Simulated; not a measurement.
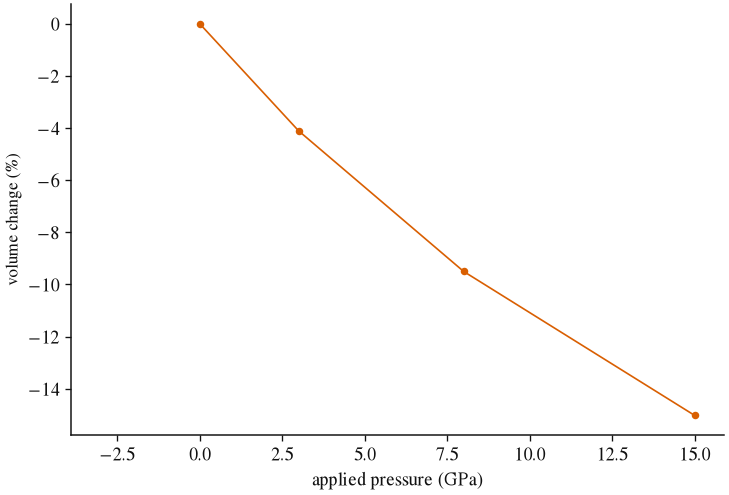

The picture above shows the volume change against applied pressure for AlGaAs₂, space group R3m (No. 160).

Cell as given: a = 7.026 Å, b = 7.026 Å, c = 7.026 Å, α = 33.56°, β = 33.56°, γ = 33.56°; 4 atoms.

Computed with an electronic-structure code: volume, enthalpy and cell of a crystal along a series of hydrostatic pressures at zero temperature, keeping its symmetry; changes are against the given cell; the k mesh follows the cell and the gap; plane waves with PAW datasets, Γ-centred k mesh. Level: PBE, no spin polarisation.

```csv
setting,value
wave cutoff,420 eV
occupations,Gaussian
k mesh at zero pressure,12×12×12
smearing width at zero pressure,0.02 eV
```

The point at applied pressure −3 GPa is left out of the plot. What does the calculation give there?

```
applied pressure (GPa)  volume change (%)
                    -3               5.41
```

Caveats: a crossing between the sampled k points may be missed.

Timing: 5 timed runs behind this (inputs of 4 atoms) needed 58 s to 3.2 min of wall time each (median 2.5 min), on 1 to 4 threads of Arm Neoverse V2. For example: PBE cell relaxation, 58 s on 4 threads. The hosts were shared with other jobs. The program was a development build.
